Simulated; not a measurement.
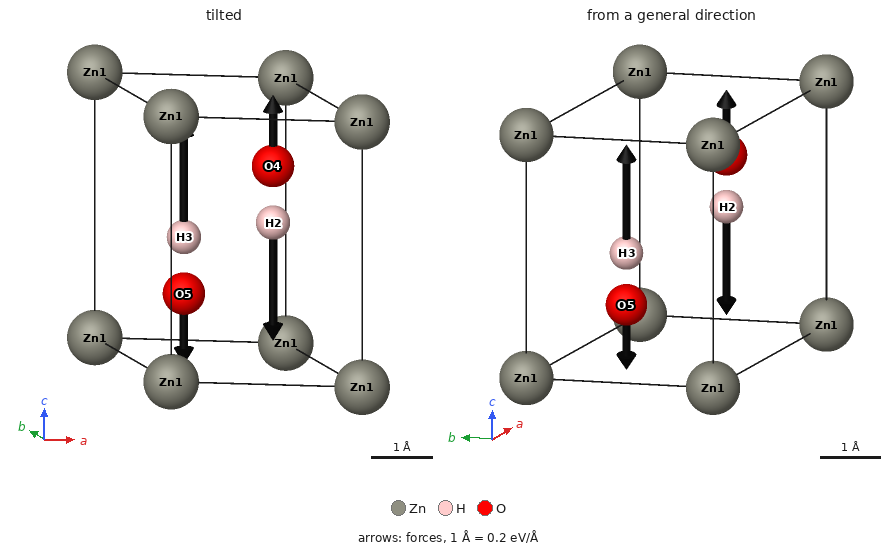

View slightly off an axis and from a general direction, drawn as a spheres-only model. The simulation cell is outlined; an atom on or near a face, edge or corner is repeated at each equivalent position. The arrows are the computed forces on the atoms.

System: ZnH2O2. Setup: unnamed code, DFT, PBE, plane waves, PAW; a 420 eV plane-wave basis, a 6×6×4 grid in reciprocal space, no spin polarisation.

**Is the structure at rest?**

No. The atoms still feel forces of up to about 0.35 eV/Å, far above a usual threshold of 0.01 to 0.03 eV/Å.

**Find the atom with the largest force.**

H2 and H3, about 0.35 eV/Å.

It goes back to a structure listed in the Materials Project. Earlier steps of the study may have refined or changed the cell and positions. It went into a calculation with the program.

The PBE single point behind this (5 atoms in its input) needed 0.48 s of wall time on 4 threads of Arm Neoverse V1, with a peak memory of 0.3 GiB. The host was shared with other jobs. The program was a development build.
